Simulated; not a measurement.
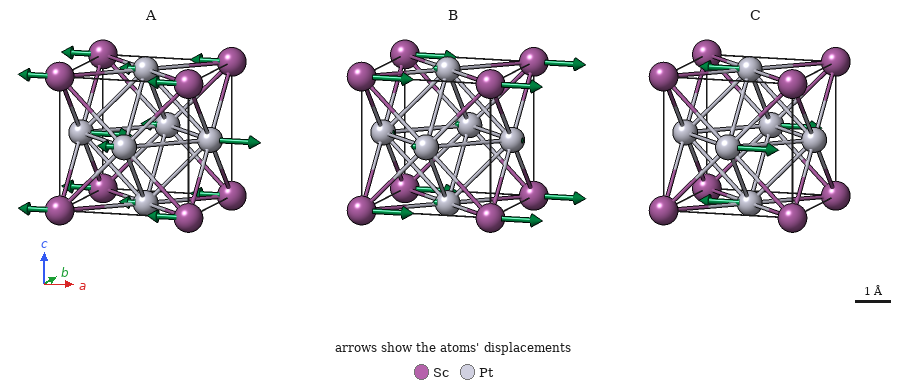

Three optical modes of crystalline ScPt$_{3}$ at 1.02 times its rest volume at the zone centre, in no order (one member of each degenerate set). The green arrows are the displacements of the atoms (eigenvector over the root of the mass), of arbitrary overall length and sign. A ball-and-stick model of the cell of the calculation, seen slightly off an axis.

Computed with DFT LDA, scalar-relativistic, plane waves, PAW. Set-up: plane-wave cutoff 420 eV; k-point mesh 10 × 10 × 10; occupations fermi dirac; smearing width 0.15 eV; no spin polarisation.

The frequencies depend somewhat on the k-mesh and the smearing.

Q: Order them from the lowest to the highest frequency (imaginary ones first).

A: C (122 cm⁻¹), A (158 cm⁻¹), B (226 cm⁻¹). C, T₂u: The Sc atoms stay at rest; all motion is along a; atoms of one kind move against one another, with no net shift of their sublattice. A, T₁u: All motion is along a; the kinetic energy is shared as Pt 91 %, Sc 9 %. B, T₁u: All motion is along a; the kinetic energy is shared as Sc 84 %, Pt 16 %. The crystal is metallic in this run.

Cost: a run of the LDA phonon calculation behind this took 3.7 min on one thread of Arm Neoverse V1, with a peak memory of 1.6 GiB. The command was `dft run input.yaml --threads 1 --pin off --max-ram 3072MiB --backend cpu --events-out ev --progress --plain --runs-dir out`. The host was shared with other jobs. The program was a development build.
